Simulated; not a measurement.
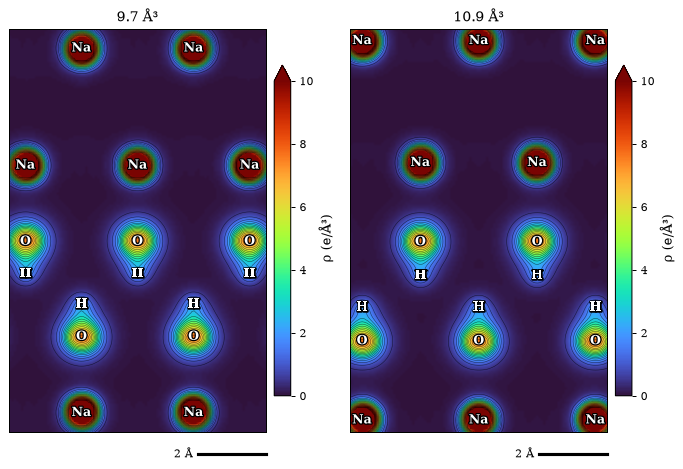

NaHO. The valence pseudo-density of cells scaled evenly to different volumes (given per atom above each panel), on the (110) plane of each (indices in the axes of the cell below), at one length scale and on one colour scale.

A structure from a database of computed crystals, not necessarily the ambient phase.

The calculation used an electronic-structure code, Kohn-Sham DFT of a periodic cell, PBE, built-in PAW.

The largest cell:

```xyz
6
Lattice="1.7173 -5.5582 0.0000 1.7173 5.5582 0.0000 0.0000 0.0000 3.4189" Properties=species:S:1:pos:R:3 pbc="T T T"
Na    1.7173   -1.7863    0.8547
Na    1.7173    1.7863    2.5642
O     1.7173    4.1078    2.5642
O     1.7173   -4.1078    0.8547
H     1.7173   -5.0917    0.8547
H     1.7173    5.0917    2.5642
```

| volume (Å³/atom) | O–H contact in the plane (Å) | ρ at its midpoint (e/Å³) | pressure (GPa) | gap on the mesh (eV) | 
| --- | --- | --- | --- | --- |
| 9.65 | 0.945 | 3.799 | 8.4 | 3.40 | 
| 10.06 | 0.959 | ? | ? | ? | 
| 10.88 | 0.984 | 3.485 | −0.5 | 2.97 | 

Question: Estimate the missing row, and compare with the calculation.

Answer: Over the known rows ln ρ falls by 2.21 per Å of O–H distance (the line through the two), which gives 3.683 e/Å³ at 0.959 Å; the calculation gives 3.690 e/Å³. For the pressure, a straight line in volume between the neighbouring rows gives 5.4 GPa; the calculation gives 4.8, lower because pressure rises ever faster on compression. For the gap on the mesh, a straight line in volume between the neighbouring rows gives 3.26 eV; the calculation gives 3.24.

Time and hardware: 3 timed runs behind this (PBE single point; inputs of 6 atoms) took 4.7 to 5 s of wall time each, on 2 threads of Arm Neoverse V1. Launch command: `dft run input.yaml --threads 2 --pin off --max-ram 5120MiB --backend cpu --events-out ev --progress --plain --runs-dir out`. The hosts were shared with other jobs. The program was a development build.
